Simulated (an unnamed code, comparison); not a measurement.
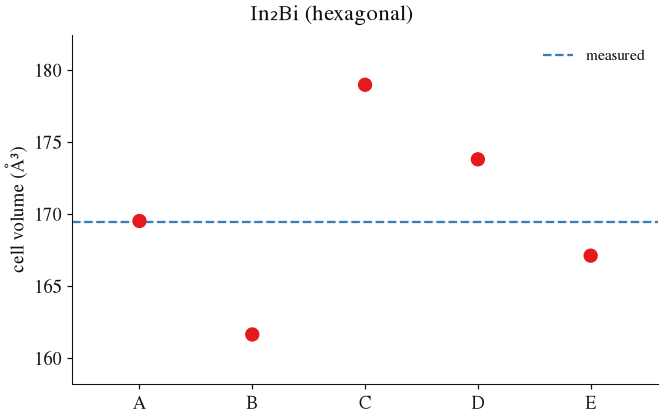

The picture above shows the volume of the conventional cell by several levels of theory beside the measured value for In₂Bi (hexagonal), space group P6_3/mmc (No. 194). The labels are replaced by letters. In alphabetical order the cases are: LDA; PBE; PBE+D3(BJ); PBEsol; r2SCAN.

How it was computed, with the unnamed code: density functional and related methods for the ideal system with static nuclei, beside a published experiment.

| setting | value |
| --- | --- |
| measurement temperature | 150 K |

The measurement: single-crystal X-ray diffraction, Mo K-alpha; spherical stoichiometric single crystal, 0.3 mm diameter.

**Which letter stands for which level of theory?**

A: PBE+D3(BJ) (169.5 Å³); B: LDA (161.6 Å³); C: PBE (179.0 Å³); D: r2SCAN (173.8 Å³); E: PBEsol (167.1 Å³).

Note: about the measurement: measured at 150 K; strong X-ray absorption in a crystal too large for full data collection; about the measurement and the calculation: same hexagonal cell with four In and two Bi; measured at 150 K, computed with static nuclei.

Notes kept with the whole set of runs made for this paper; some concern runs or levels that aren't shown here:
- Cells, moduli and phonons were computed without spin-orbit coupling.

Time and hardware: 6 of the runs behind this (unnamed code; inputs of 6 atoms) needed 5.1 s to 2.4 min of wall time each (median 70 s), on 2 threads of Intel Xeon at 2.7 GHz. Of these: PBE single point, 5.1 s; PBE+D3(BJ) cell relaxation, 62 s; LDA cell relaxation, 78 s; r2SCAN cell relaxation, 2.4 min. This isn't a like-for-like benchmark. The hosts were shared, so the times are rough. The unnamed code was a development build.
